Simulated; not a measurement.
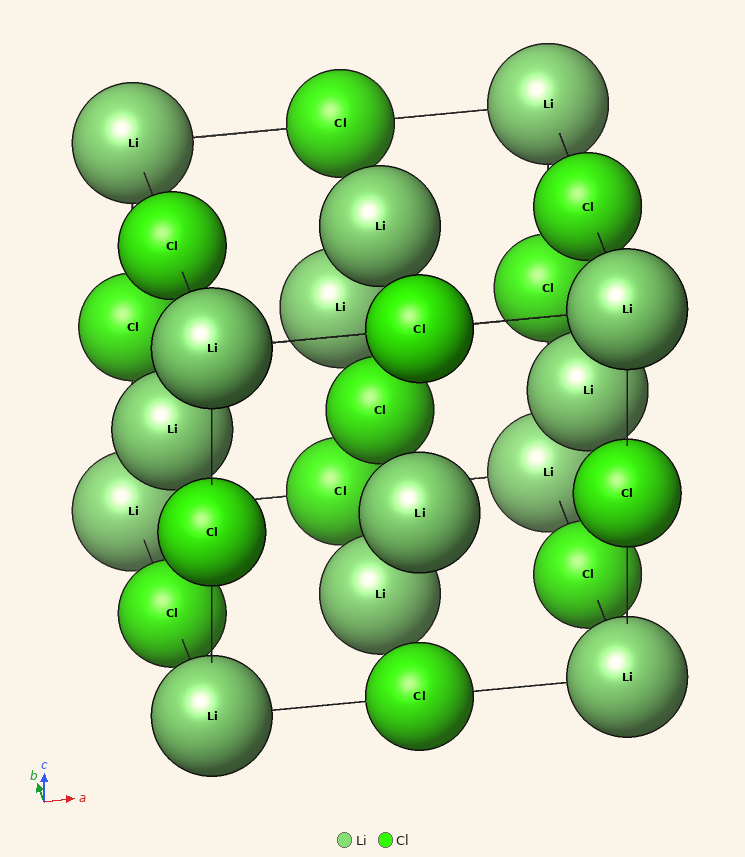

Crystal structure, spheres-only style, seen from a general direction. The conventional unit cell is outlined; an atom on or near a face, edge or corner is repeated at each equivalent position.

Q: Work out the formula from the picture.

A: LiCl. The cell holds 4 Li, 4 Cl, counting shared atoms by their share.

Q: What kind of lattice is this?

A: Face-centred cubic.

Q: What is the Hermann-Mauguin symbol of the space group?

A: Fm-3m (No. 225), with Li on 4a and Cl on 4b.

Q: What is the name of this structure type?

A: Rock salt (NaCl type).

The structure comes from a structure listed in the Materials Project. Relaxation method: DFT, r2SCAN+rVV10, plane waves, PAW.

Run time: the r2SCAN+rVV10 relaxation behind this (2 atoms in its input) took 4.1 s on 2 threads of AMD EPYC 7R13 (Zen 3), with a peak memory of 0.62 GiB. The host was shared, so the time is rough. The program was a development build.
